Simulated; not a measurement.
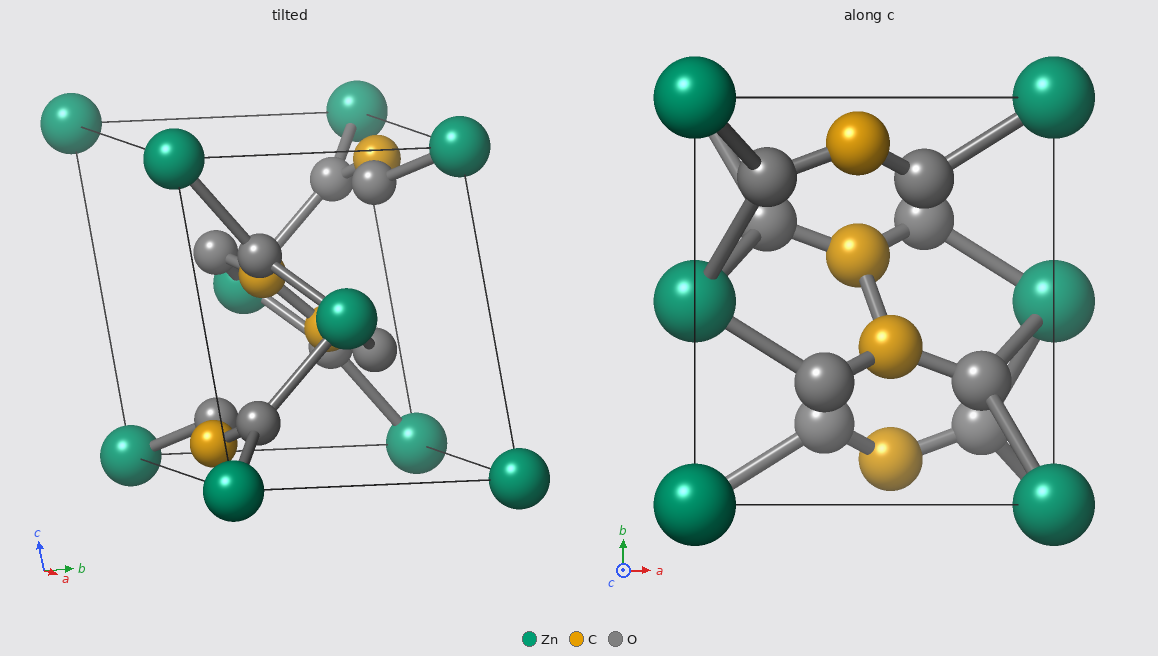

This ball-and-stick model is shown slightly off an axis and along the c axis. The frame is the conventional unit cell; atoms at its boundary are shown with their periodic copies.

What structure is drawn here?

The structure is one of ZnC₂O₄. It is primitive monoclinic, space group P2_1/c (No. 14). Content of the cell: 2 Zn, 4 C, 8 O (Z = 2). The numbers of neighbours within bonding distance are Zn 6, C 3 and O 2 to 3 (mean 2.5).

Provenance: a structure listed in the Materials Project. Earlier steps of the study may have refined or changed the cell and positions. The program was used for an electronic-structure calculation on it.

Cost: a run of the calculation behind this (14 atoms in its input) took 27 s of wall time on one thread of AMD EPYC 9R45 (Zen 5). The host was shared, so the time is rough. The program was a development build.
